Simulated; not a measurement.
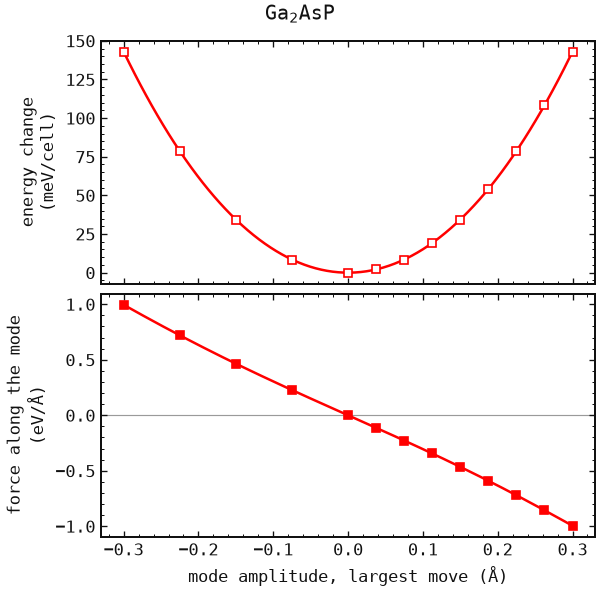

Plotted: energy change and force along the mode against mode amplitude for Ga₂AsP, space group R3m (No. 160).

Structure:
```yaml
crystal:
  lattice:
    - [1.96511, 1.13456, 6.41726]
    - [-1.96511, 1.13456, 6.41726]
    - [0.00000, -2.26911, 6.41726]
  atoms:
    - { symbol: Ga, position: [0.99756, 0.99756, 0.99756] }
    - { symbol: Ga, position: [0.50249, 0.50249, 0.50249] }
    - { symbol: P, position: [0.62502, 0.62502, 0.62502] }
    - { symbol: As, position: [0.12493, 0.12493, 0.12493] }
```

Displacement pattern for amplitude 1 (x, y, z for each atom, in the order of the cell):
| atom | x | y | z |
| --- | --- | --- | --- |
| Ga1 | 1.00 | 0.00 | 0.00 |
| Ga2 | −0.70 | 0.00 | 0.00 |
| P3 | 0.90 | 0.00 | 0.00 |
| As4 | −0.65 | 0.00 | 0.00 |

Method: a normal mode of the cell frozen into a crystal at growing amplitude, by plane-wave density functional theory with PAW datasets, free energies less that of the undisturbed cell; scalar-relativistic. Level: LDA, no spin polarisation.

```
       setting                   value
   wave cutoff                  420 eV
        k mesh                12×12×12
   occupations                Gaussian
smearing width                 0.05 eV
       k shift  (0, 0, 0) (mesh steps)
         start                as given
```

The points at mode amplitude −0.225, −0.075, 0.15 and 0.3 follow from computed ones by symmetry.

> Is the starting structure at a minimum along this coordinate?

Yes: the energy rises on both sides of the starting structure, which is therefore a minimum along this path.

> How does the force along the mode vary with mode amplitude?

It falls from 1.00 eV/Å at mode amplitude −0.3000 Å to −1.00 eV/Å at 0.3000 Å, and changes sign near 0.000 Å.

> What does the calculation give for the harmonic force constant k (E = k x²/2 near the start)?

3.01 eV/Å².

Limits of the calculation: reference crystal is not relaxed.

Timing: 9 of the runs behind this (LDA single point; inputs of 4 atoms) needed 1.7 to 3.4 min of wall time each (median 2.2 min), on 1 to 2 threads of AMD EPYC (Zen 3) or Arm Neoverse V1. Launch command of the longest: `dft run input.yaml --threads 2 --pin off --max-ram 5120MiB --backend cpu --events-out ev --progress --plain --runs-dir out`. The hosts were shared, and the program was a development build.
